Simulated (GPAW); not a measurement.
# ZnNi (Pm-3m) in GPAW: notebook

The runs below take ZnNi through single point, with PBE, LDA.

Everything below comes from runs of GPAW 26.7.0. Logs are shortened: lines on timing, memory, paths and dates and some standing lists are left out, and cuts for length are marked. The log counts tension as positive stress, the text compression.

**1. The crystal as given**

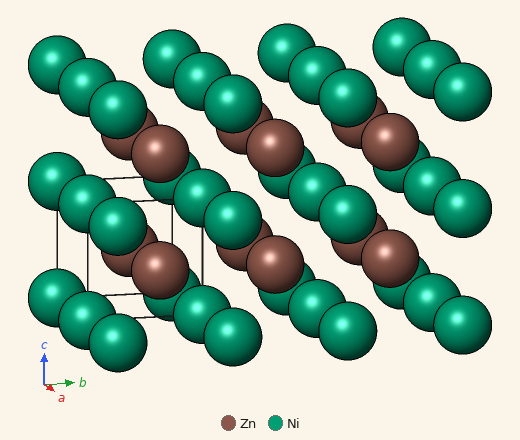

The structure, seen slightly off an axis (zinc brown, nickel teal).

**2. Single point, PBE, collinear spin, ferromagnetic start**

The input, run.py:

```python
from ase.dft.bandgap import bandgap
from ase.io import read, write
from ase.units import GPa
from gpaw import GPAW, PW

atoms = read('POSCAR')
atoms.set_initial_magnetic_moments([0.0, 1.0])

calc = GPAW(mode=PW(600),
            xc='PBE',
            kpts={'size': (9, 9, 9), 'gamma': True},
            occupations={'name': 'methfessel-paxton', 'order': 0, 'width': 0.1},
            nbands=25,
            convergence={'density': 1e-05, 'energy': 1e-05},
            maxiter=150,
            txt='gpaw.txt')
atoms.calc = calc
energy = atoms.get_potential_energy()
forces = atoms.get_forces()
stress = atoms.get_stress()
calc.write('gs.gpw')
write('result.traj', atoms)
print(f'Energy: {energy:.6f} eV')
print('Forces (eV/A):')
print(forces.round(4))
print('Stress (GPa):', (stress / GPa).round(3))
print('Moments:', calc.get_magnetic_moments().round(3))
print('Fermi level:', round(calc.get_fermi_level(), 4), 'eV')
print(f'Gap: {bandgap(calc)[0]:.4f} eV, direct: {bandgap(calc, direct=True)[0]:.4f} eV')
```

The input, POSCAR:

```
ZnNi
1.0
    2.9083000000      0.0000000000      0.0000000000
    0.0000000000      2.9083000000      0.0000000000
    0.0000000000      0.0000000000      2.9083000000
Zn Ni
1 1
Direct
    0.5000000000      0.5000000000      0.5000000000
    0.0000000000      0.0000000000      0.0000000000
```

Potentials or basis: GPAW PAW data sets (gpaw-data 1.2.1), pw.

The run is started by

```bash
OMP_NUM_THREADS=1 python run.py
```

gpaw.txt:

```text
__  _  _
 | _ |_)|_||  |
 |__||  | ||/\| - 26.7.0

Input parameters:
  mode=PW(ecut=600.0),
  convergence={'density': 1e-05, 'energy': 1e-05},
  kpts=MonkhorstPack(size=(9, 9, 9), gamma=True),
  maxiter=150,
  nbands=25,
  occupations=Occupations(name='methfessel-paxton', order=0, width=0.1),
  xc=XC(name='PBE')

Diagonalizing LCAO Hamiltonian
Converting LCAO to pw mode
   .------.
  /|      |
 * |      |
 | | Zn   |
 | .------.
 |/      /
 Ni-----*

Atoms  # Å, Bohr magnetons
|   | symbol |        x |        y |        z |    initial magnetic moments |
|---|--------|----------|----------|----------|-----------------------------|
| 0 |     Zn | 1.454150 | 1.454150 | 1.454150 | ( 0.0000,  0.0000,  0.0000) |
| 1 |     Ni | 0.000000 | 0.000000 | 0.000000 | ( 0.0000,  0.0000,  1.0000) |

Unit cell  # Å
| periodic |        x |        y |        z |  lengths |    angles |
|----------|----------|----------|----------|----------|-----------|
|      yes | 2.908300 | 0.000000 | 0.000000 | 2.908300 | 90.000000 |
|      yes | 0.000000 | 2.908300 | 0.000000 | 2.908300 | 90.000000 |
|      yes | 0.000000 | 0.000000 | 2.908300 | 2.908300 | 90.000000 |

Number of symmetries: 48
Symmetry operations  # r_c * U_cc + t_c -> r_c
|    | kind |            matrix            |
|----|------|------------------------------|
|  0 |  E   |  1, 0, 0,  0, 1, 0,  0, 0, 1 |
|  1 |  σ   |  1, 0, 0,  0, 1, 0,  0, 0,-1 |
|  2 |  σ   |  1, 0, 0,  0, 0, 1,  0, 1, 0 |
|  3 |  C4  |  1, 0, 0,  0, 0, 1,  0,-1, 0 |
|  4 |  C4  |  1, 0, 0,  0, 0,-1,  0, 1, 0 |
|  5 |  σ   |  1, 0, 0,  0, 0,-1,  0,-1, 0 |
|  6 |  σ   |  1, 0, 0,  0,-1, 0,  0, 0, 1 |
|  7 |  C2  |  1, 0, 0,  0,-1, 0,  0, 0,-1 |
|  8 |  σ   |  0, 1, 0,  1, 0, 0,  0, 0, 1 |
|  9 |  C2  |  0, 1, 0,  1, 0, 0,  0, 0,-1 |
| 10 |  C3  |  0, 1, 0,  0, 0, 1,  1, 0, 0 |
| 11 |  S6  |  0, 1, 0,  0, 0, 1, -1, 0, 0 |
| 12 |  S6  |  0, 1, 0,  0, 0,-1,  1, 0, 0 |
| 13 |  C3  |  0, 1, 0,  0, 0,-1, -1, 0, 0 |
| 14 |  C4  |  0, 1, 0, -1, 0, 0,  0, 0, 1 |
| 15 |  S4  |  0, 1, 0, -1, 0, 0,  0, 0,-1 |
| 16 |  C3  |  0, 0, 1,  1, 0, 0,  0, 1, 0 |
| 17 |  S6  |  0, 0, 1,  1, 0, 0,  0,-1, 0 |
| 18 |  σ   |  0, 0, 1,  0, 1, 0,  1, 0, 0 |
| 19 |  C4  |  0, 0, 1,  0, 1, 0, -1, 0, 0 |
| 20 |  C2  |  0, 0, 1,  0,-1, 0,  1, 0, 0 |
| 21 |  S4  |  0, 0, 1,  0,-1, 0, -1, 0, 0 |
| 22 |  S6  |  0, 0, 1, -1, 0, 0,  0, 1, 0 |
| 23 |  C3  |  0, 0, 1, -1, 0, 0,  0,-1, 0 |
| 24 |  S6  |  0, 0,-1,  1, 0, 0,  0, 1, 0 |
| 25 |  C3  |  0, 0,-1,  1, 0, 0,  0,-1, 0 |
| 26 |  C4  |  0, 0,-1,  0, 1, 0,  1, 0, 0 |
| 27 |  σ   |  0, 0,-1,  0, 1, 0, -1, 0, 0 |
| 28 |  S4  |  0, 0,-1,  0,-1, 0,  1, 0, 0 |
| 29 |  C2  |  0, 0,-1,  0,-1, 0, -1, 0, 0 |
| 30 |  C3  |  0, 0,-1, -1, 0, 0,  0, 1, 0 |
| 31 |  S6  |  0, 0,-1, -1, 0, 0,  0,-1, 0 |
| 32 |  C4  |  0,-1, 0,  1, 0, 0,  0, 0, 1 |
| 33 |  S4  |  0,-1, 0,  1, 0, 0,  0, 0,-1 |
| 34 |  S6  |  0,-1, 0,  0, 0, 1,  1, 0, 0 |
| 35 |  C3  |  0,-1, 0,  0, 0, 1, -1, 0, 0 |
| 36 |  C3  |  0,-1, 0,  0, 0,-1,  1, 0, 0 |
| 37 |  S6  |  0,-1, 0,  0, 0,-1, -1, 0, 0 |
| 38 |  σ   |  0,-1, 0, -1, 0, 0,  0, 0, 1 |
| 39 |  C2  |  0,-1, 0, -1, 0, 0,  0, 0,-1 |
| 40 |  σ   | -1, 0, 0,  0, 1, 0,  0, 0, 1 |
[... 100 lines left out ...]
    |    s |        |      21.570 |    1.164 |
    |    d |        |      18.337 |    1.138 |

    Using partial waves for Ni as LCAO basis

Reference energy: -90229.325100  # eV

eigensolver:
  PPCG
  Converge bands: occupied
  niter=2

density mixing:
  MSR1-Mixer
  Pratt-step length: 0.05
  Maximum mixing coefficient: 0.75
  Old densities: 10
  SVD Regularization: 0.005
  Good broyden scale: 1.0
  Trust region scale: 1.0
  Backstep threshold: 4.0
  History deletion threshold: 6.0
  Fourier metric: weight=20.0, sigma=0.015

occupation numbers:
  Methfessel-Paxton:
    width: 0.1000  # eV
    order: 0

poisson solver:
  ecut: 4800.0  # eV

xc functional:
  name: PBE with 2 nearest neighbor stencil

convergence criteria:
- Maximum integral of absolute [dens]ity change: 1e-05 electrons / valence electron
- Maximum [total energy] change in last 3 cyles: 1e-05 eV / valence electron
- Maximum integral of absolute [eigenst]ate change: 4e-08 eV^2 / valence electron
maximum number of iterations: 150

SCF iterations
|iter     | |      energy | eigst |  dens |  magmom |
|---------|-|-------------|-------|-------|---------|
|iter:   1| |  -10.216781 | +0.25 |       |  +1.0007|
|iter:   2| |   -9.419381 | -2.25 | -1.05 |  +0.9616|
|iter:   3| |   -8.887687 | -2.05 | -1.18 |  +0.7773|
|iter:   4| |   -8.906969 | -2.98 | -1.52 |  +0.6478|
|iter:   5| |   -8.938310 | -2.93 | -1.61 |  +0.4032|
|iter:   6| |   -8.949700 | -3.00 | -1.96 |  +0.2091|
|iter:   7| |   -8.949801 | -4.30 | -2.32 |  +0.1355|
|iter:   8| |   -8.949701c| -4.56 | -2.63 |  +0.1514|
|iter:   9| |   -8.949618c| -5.11 | -3.04 |  +0.1500|
|iter:  10| |   -8.949540c| -6.52 | -3.59 |  +0.1439|
|iter:  11| |   -8.949462c| -6.76 | -3.86 |  +0.1382|
|iter:  12| |   -8.949383c| -6.92 | -4.10 |  +0.1325|
|iter:  13| |   -8.949350c| -7.49c| -4.48 |  +0.1300|
|iter:  14| |   -8.949350c| -7.99c| -5.15c|  +0.1299|

Converged in 14 steps
Energy contributions relative to reference atoms: (reference = -90229.325100)

Energy contributions:
  Kinetic:           5.805012
  Coulomb:          -1.819231
  Zero:              0.061436
  External:          0.000000
  Xc:              -12.993368
  Entropy:          -0.006395
  Spinorbit:         0.000000
  ----------------------------
  Free energy:      -8.952547
  Extrapolated:     -8.949350

dipole moment: (-5.859737, -5.859737, -5.859737)  # |e|*Ang

Total magnetic moment: (0.000000, 0.000000, 0.129867)

Local magnetic moments
|        x |        y |        z |
|----------|----------|----------|
| 0.000000 | 0.000000 | 0.000440 |  # Zn   0
| 0.000000 | 0.000000 | 0.131413 |  # Ni   1

Fermi level: 7.741
Eigenvalues  # (at kpt = [0.000, 0.000, 0.000])
| band index |      eig [eV] | occ [0-1] |      eig [eV] | occ [0-1] |
|------------|---------------|-----------|---------------|-----------|
|          0 |       -55.657 |     1.000 |       -55.506 |     1.000 |
|        ... |               |           |               |           |
|          6 |         1.010 |     1.000 |         1.010 |     1.000 |
|          7 |         1.010 |     1.000 |         1.010 |     1.000 |
|          8 |         1.010 |     1.000 |         1.010 |     1.000 |
|          9 |         5.504 |     1.000 |         5.680 |     1.000 |
|         10 |         5.504 |     1.000 |         5.680 |     1.000 |
|         11 |         6.795 |     1.000 |         6.875 |     1.000 |
[... 8 lines left out ...]
|         20 |        31.812 |     0.000 |        31.807 |     0.000 |
|         21 |        31.812 |     0.000 |        31.807 |     0.000 |
|        ... |               |           |               |           |
|         24 |        34.098 |     0.000 |        34.130 |     0.000 |

No gap
No difference between direct/indirect transitions

Forces  # eV/Ang
|       x |       y |       z |
|---------|---------|---------|
| 0.00000 | 0.00000 | 0.00000 |  # Zn   0
| 0.00000 | 0.00000 | 0.00000 |  # Ni   1

Stress tensor  # eV/Ang^3
|         x |         y |        z |
|-----------|-----------|----------|
|  0.014024 | -0.000000 | 0.000000 |
| -0.000000 |  0.014024 | 0.000000 |
|  0.000000 |  0.000000 | 0.014024 |

# Writing to gs.gpw (mode='')
```

stdout:

```text
Energy: -8.949350 eV
Forces (eV/A):
[[0. 0. 0.]
 [0. 0. 0.]]
Stress (GPa): [ 2.247  2.247  2.247  0.     0.    -0.   ]
Moments: [0.    0.131]
Fermi level: 7.7406 eV
Gap: 0.0000 eV, direct: 0.0000 eV
```

Run time: 46 s. Hardware: 1 thread of Arm Neoverse V1, shared host; peak memory 0.17 GiB.

Results:

```
Free energy            : -8.9525 eV
Pressure               : -2.2 GPa
Band gap on the k mesh : none (metal or under the smearing width)
Net moment             : 0.13 μB per cell
Site moments           : Zn +0.00; Ni +0.13 μB
```

Caveat: the stock nickel data set gives pressures a few GPa off other programs.

**3. Single point, LDA, collinear spin, ferromagnetic start**

run.py, as its differences from that of step 2:

```diff
@@ -1,3 +1,4 @@
+from ase import Atoms
 from ase.dft.bandgap import bandgap
-from ase.io import read, write
+from ase.io import write
 from ase.units import GPa
@@ -5,3 +6,9 @@
 
-atoms = read('POSCAR')
+atoms = Atoms(['Zn', 'Ni'],
+              cell=[[2.9083, 0.0, 0.0],
+                    [0.0, 2.9083, 0.0],
+                    [0.0, 0.0, 2.9083]],
+              scaled_positions=[[0.5, 0.5, 0.5],
+                                [0.0, 0.0, 0.0]],
+              pbc=True)
 atoms.set_initial_magnetic_moments([0.0, 1.0])
@@ -9,3 +16,3 @@
 calc = GPAW(mode=PW(600),
-            xc='PBE',
+            xc='LDA',
             kpts={'size': (9, 9, 9), 'gamma': True},
```

Potentials or basis: the program's PAW data sets (release 1.2.1) made for this functional, pw.

The run is started by

```bash
OMP_NUM_THREADS=1 python run.py
```

Wall time 48 s (1 thread of Arm Neoverse V1, shared host); peak memory 0.16 GiB.

Results (log left out):

```yaml
Free_energy: -10.8440 eV
Pressure: -15.6 GPa
Band_gap_on_the_k_mesh: none (metal or under the smearing width)
Net_moment: 0.00 μB per cell
```

Levels at points of the mesh, in eV from the Fermi level:
Spin up:
| k point | band 11 | band 12 | band 13 | band 14 | band 15 | band 16 | band 17 | band 18 |
| --- | --- | --- | --- | --- | --- | --- | --- | --- |
| (0.00, 0.00, 0.00) | -2.14 | -0.89 | -0.89 | -0.89 | 6.99 | 6.99 | 6.99 | 12.62 |
Spin down:
```
           k point  band 12  band 13  band 14  band 15  band 16  band 17
(0.00, 0.00, 0.00)    -0.89    -0.89    -0.89     6.99     6.99     6.99
```

Caveat: the stock nickel data set gives pressures a few GPa off other programs; so large a pressure means that the cell lies far from this level's equilibrium, or that cutoff or potentials fall short.
